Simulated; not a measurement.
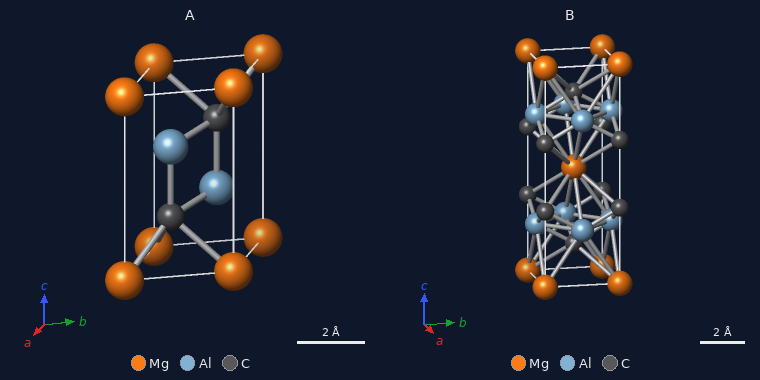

Two structures of MgAl₂C₂, each relaxed to rest (conventional cells in solid outline, small ones repeated, not to one scale). Method: DFT PBE, scalar-relativistic, plane waves, PAW, without spin polarisation.

Name structures A and B.

Answer. A: CaAl₂Si₂ type, P-3m1. B: ThCr₂Si₂ type, I4/mmm.

Which of the two does the method prefer?

Answer. A is lower, by 497 meV/atom at this level of theory (energies at zero smearing). Volumes: A 11.6, B 13.0 Å³/atom.

One or both may be structure types tried for this composition rather than known phases.

Time and hardware: of two timed runs behind this (PBE cell relaxation), the shorter needed 6 s of wall time and the longer 66 s, on 1 to 4 threads of Arm Neoverse V1. Shared hosts; development build.
